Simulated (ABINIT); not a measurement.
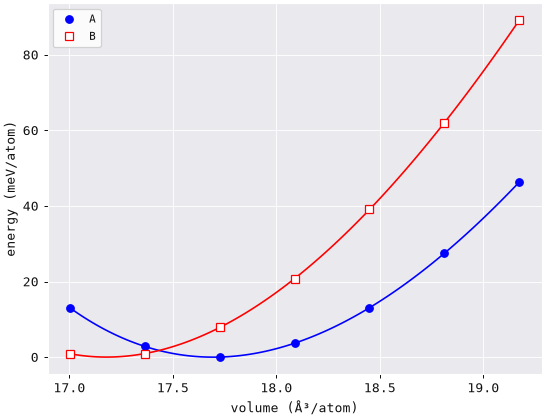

The figure compares two calculations of the energy against volume, each curve from its own zero. The first is for ZrS, space group Fm-3m (No. 225).

The cell holds 2 atoms.

Method: plane-wave DFT, no spin polarisation; energies at scaled volumes of the given cell, shape and fractions fixed, counted from the fit's minimum, third-order Birch-Murnaghan fit (ABINIT 10.8.3). Level: BLYP with D2.

- k mesh: 9×9×9
- occupations: Fermi–Dirac
- smearing width: 0.05 eV
- potentials: JTH PAW PBE v2.0
- wave cutoff: 544.2 eV
- program settings: ecut fine grid 1088.46 eV

In the second, the level changes from BLYP with D2 to PBE with D2.

Which of A and B is the second calculation, and what did the change do?

B. The equilibrium volume falls from 17.70 to 17.18 Å³/atom (−2.9 %) and the bulk modulus rises from 142 to 153 GPa (+7.7 %).

For both, limits of the calculation: pressures at fixed basis lie under the slope of the energies.

V0 and the bulk modulus come from third-order Birch–Murnaghan fits.

Wall-clock times with 2 atoms in the input: PBE+D2 equation of state, 1.7 min; BLYP+D2 equation of state, 2 min. They ran on one thread of Arm Neoverse V1. Launch command: `abinit run.abi > log 2>&1`. Each time covers all that its run computed. The hosts were shared, so the times are rough.
